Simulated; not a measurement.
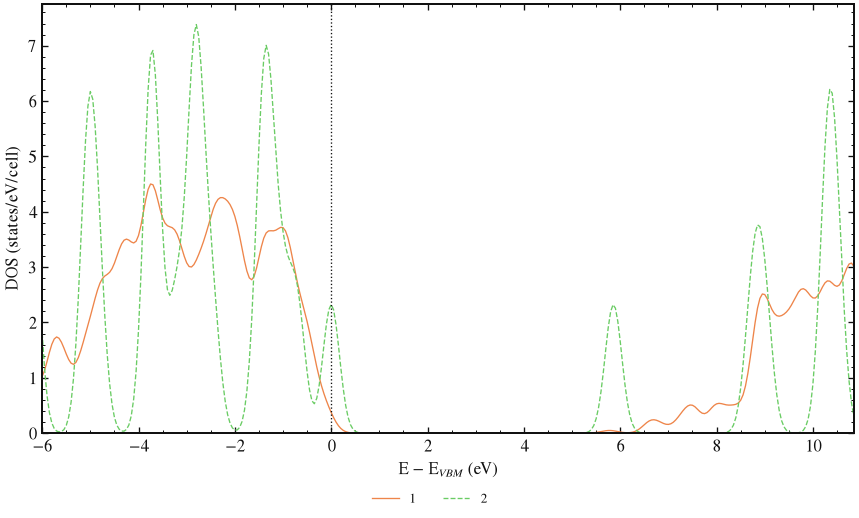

Densities of states of two runs on AlHO₂, space group Pmn2_1, 8 atoms in the cell, each from its own valence-band top, built from the levels of each run's k mesh with Gaussians 0.4 eV wide, which blur the band edges.

Base run: DFT with PBE, PAW plane waves, no spin polarisation, 4×4×6 k mesh, 420 eV cutoff.

The second run changes kpoints.mp_grid.grid from [4, 4, 6] to [1, 1, 2].

Which curve is the changed run?

Answer. Curve 2. The base run has a gap of 5.78 eV on its mesh; the changed run has a gap of 5.86 eV on its mesh. The coarser mesh has fewer levels, so its curve breaks up into taller, sparser peaks. The free energy rises by 9.2 meV an atom. The changed setting is too loose to trust, so the base run is the one to use.

On the base run: The atoms aren't at rest in this cell (largest force 15.3 eV/Å), so the relaxed material can differ.

Cost: of two timed runs behind this (inputs of 8 atoms), the shorter took 0.35 s of wall time and the longer 2 s, on one thread of Intel Xeon 6975P-C (Granite Rapids). The hosts were shared, so the times are rough. The program was a development build.
